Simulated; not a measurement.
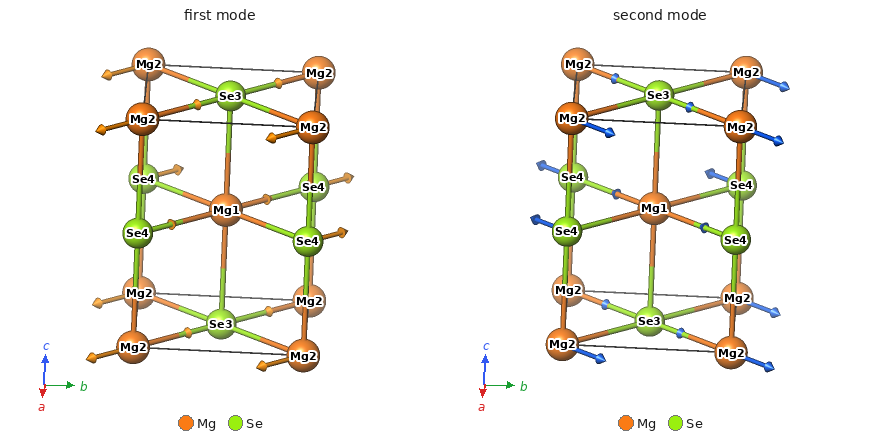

Two computed energy maps of cells of MgSe. The picture above is the structure of the first map; its two panels give the patterns of the first and the second mode as arrows.

Map 1

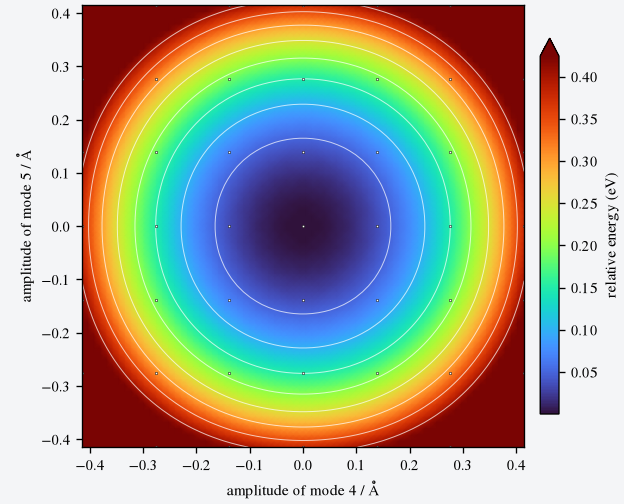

MgSe (Fm-3m, No. 225; 4 atoms in the cell). The energy is mapped over two normal modes frozen in (zone-centre modes of the 4-atom cell of this scan, which folds in the wave vector (0, 1/2, 1/2) of the primitive cell). The first coordinate is: amplitude of mode 4 (78 cm⁻¹), largest displacement; the second: amplitude of mode 5 (78 cm⁻¹), largest displacement. Nothing is relaxed (the cell and all other modes fixed). The grid has 7 × 7 points; 10 points were computed and 39 follow by symmetry. Points are written as (first, second). Energies: eV per cell, counted from the lowest grid point. The calculation used DFT PBE, scalar-relativistic, plane waves, PAW. Settings: cutoff 520 eV, k-mesh 8×8×6 in the order of the run's cell vectors, gaussian smearing 0.05 eV, no spin polarisation.

The picture shows a smooth colour map with a few white contour lines, dots at the grid points, one colour for all values above the top of the scale. Between grid points the surface is interpolated.

Map 2

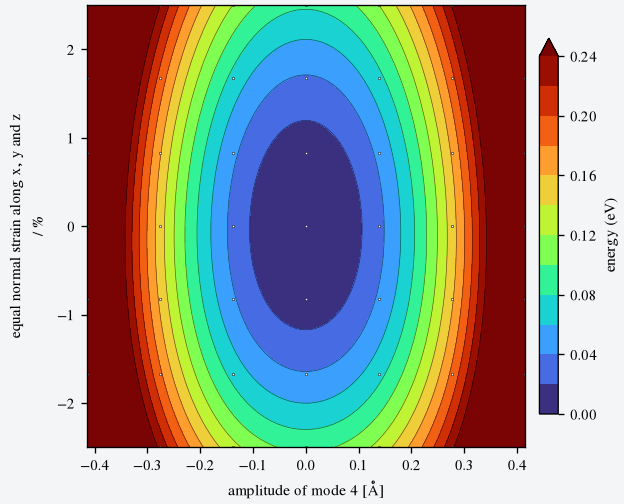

MgSe (Fm-3m, No. 225; 4 atoms in the cell). The energy is mapped over a normal mode and a strain (zone-centre modes of the 4-atom cell of this scan, which folds in the wave vector (0, 1/2, 1/2) of the primitive cell) (x, y and z along the cube axes). The first coordinate is: amplitude of mode 4 (78 cm⁻¹), largest displacement in the unstrained cell; the second: equal normal strain along x, y and z. Nothing is relaxed (the pattern is fixed in fractional coordinates). The grid has 7 × 7 points; 28 points were computed and 21 follow by symmetry. Points are written as (first, second). All energies are given in eV per cell relative to the lowest grid point. Level of theory: DFT PBE, scalar-relativistic, plane waves, PAW. Settings: cutoff 520 eV, k-mesh 8×8×6 in the order of the run's cell vectors, gaussian smearing 0.05 eV, no spin polarisation.

In the figure: filled contours, dots at the grid points, one colour for all values above the top of the scale. Between grid points the surface is interpolated.

Summarise the maps one by one.

Map 1: The lowest grid point is at (0.000 Å, 0.000 Å). No other kind of well shows on this grid. The highest grid point, (−0.415 Å, −0.415 Å), lies 0.785 eV above the lowest. The gap on the k-mesh is 1.8 eV at the lowest point and runs from 1.0 to 1.8 eV over the map.
Map 2: The lowest grid point is at (0.000 Å, 0.00 %). It is the only kind of minimum in the scanned range. The highest grid point, (−0.415 Å, 2.50 %), lies 0.472 eV above the lowest. The gap on the k-mesh is 1.8 eV at the lowest point and runs from 1.0 to 1.9 eV over the map.

Maps 1, 2 start from a relaxed reference structure. Do they show a way to lower its energy?

No. In each of them the reference is the lowest point, within the accuracy of the grid, so it is stable against the distortions scanned (other distortions weren't tried).

Cost: of two timed runs behind this (inputs of 4 atoms), the shorter took 5.5 min of wall time and the longer 12 min, on one thread of Arm Neoverse N1. Launch command: `dft run input.yaml --threads 1 --pin off --max-ram 2048MiB --backend cpu --events-out ev --progress --plain --runs-dir out`. The hosts were shared with other jobs. The program was a development build.
